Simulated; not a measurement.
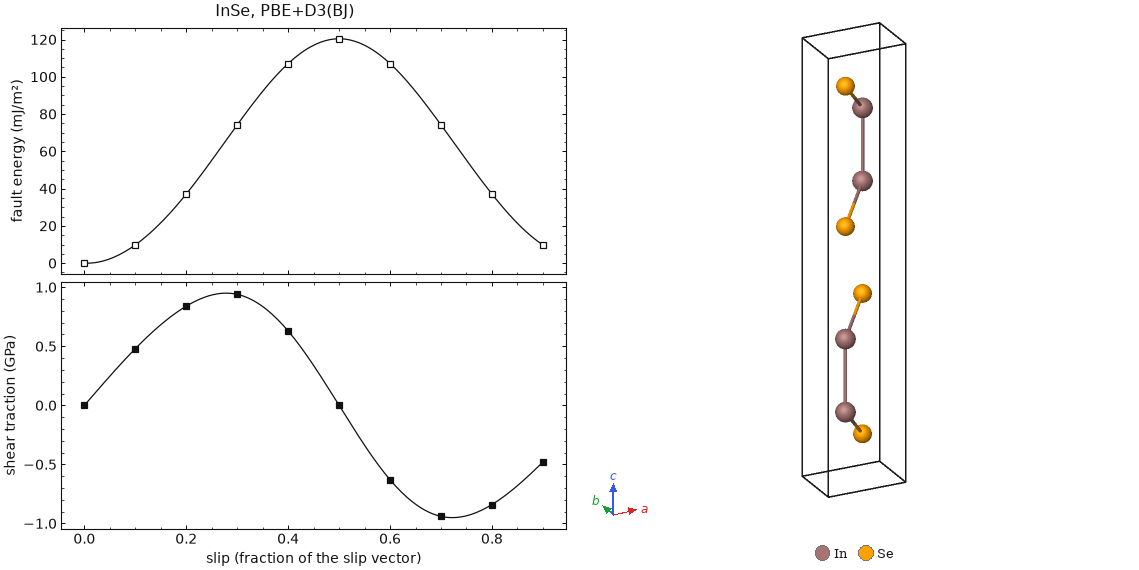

Plotted: fault energy and shear traction against slip for InSe, space group P6_3/mmc (No. 194). The cell is drawn beside the plot.

Starting cell:
```yaml
crystal:
  lattice:
    - [-4.03177, 0.00000, 0.00000]
    - [-2.01589, -3.49162, 0.00000]
    - [0.00000, 0.00000, 16.76237]
  atoms:
    - { symbol: In, position: [0.33333, 0.33333, 0.16666] }
    - { symbol: In, position: [0.66667, 0.66667, 0.66666] }
    - { symbol: In, position: [0.33333, 0.33333, 0.33334] }
    - { symbol: In, position: [0.66667, 0.66667, 0.83334] }
    - { symbol: Se, position: [0.33333, 0.33333, 0.58987] }
    - { symbol: Se, position: [0.66667, 0.66667, 0.08987] }
    - { symbol: Se, position: [0.33333, 0.33333, 0.91013] }
    - { symbol: Se, position: [0.66667, 0.66667, 0.41013] }
```

Calculation: rigid slide of a crystal across a plane by tilting cell vector c, one fault a cell, unrelaxed, by plane-wave density functional theory with PAW datasets, free energies less that of the undisturbed cell; scalar-relativistic. Level: PBE with D3(BJ), no spin polarisation.

wave cutoff 420 eV; k mesh 9×9×2; occupations Gaussian; smearing width 0.03 eV; k shift (0, 0, 0) (mesh steps); start relaxed; height of the cut 0 (fraction of cell vector c); slip vector (1, 0) (multiples of cell vectors a and b).

The points at slip 0.6, 0.7, 0.8 and 0.9 follow from computed ones by symmetry.

Q: How high is the barrier to slip, and is there a metastable fault?

A: The highest fault energy among the points, a lower bound to the barrier to rigid slip along this vector, is 120 mJ/m² at slip 0.5; no local minimum, hence no metastable fault, shows among the points.

Q: Read off the course of the shear traction.

A: It goes from 0.00 GPa at slip 0.0 to −0.48 GPa at 0.9, not monotonically, with a high of 0.94 GPa at 0.3 and a low of −0.94 GPa at 0.7.

Limits of the calculation: odd k mesh can miss points on the zone edge.

The computed values:

| slip (fraction of the slip vector) | fault energy (mJ/m²) | shear traction (GPa) |
| --- | --- | --- |
| 0.0 | 0.0 | 0.00 |
| 0.1 | 9.8 | 0.48 |
| 0.2 | 37.1 | 0.84 |
| 0.3 | 74.2 | 0.94 |
| 0.4 | 107.1 | 0.63 |
| 0.5 | 120.4 | 0.00 |
| 0.6 | 107.1 | −0.63 |
| 0.7 | 74.2 | −0.94 |
| 0.8 | 37.1 | −0.84 |
| 0.9 | 9.8 | −0.48 |

Time and hardware: 6 of the runs behind this (PBE+D3(BJ) single point; inputs of 8 atoms) needed 9.8 to 37 s of wall time each (median 34 s), on 2 threads of Arm Neoverse V1. Launch command: `dft run input.yaml --threads 2 --pin off --max-ram 5120MiB --backend cpu --events-out ev --progress --plain --runs-dir out`. The hosts were shared with other jobs. The program was a development build.
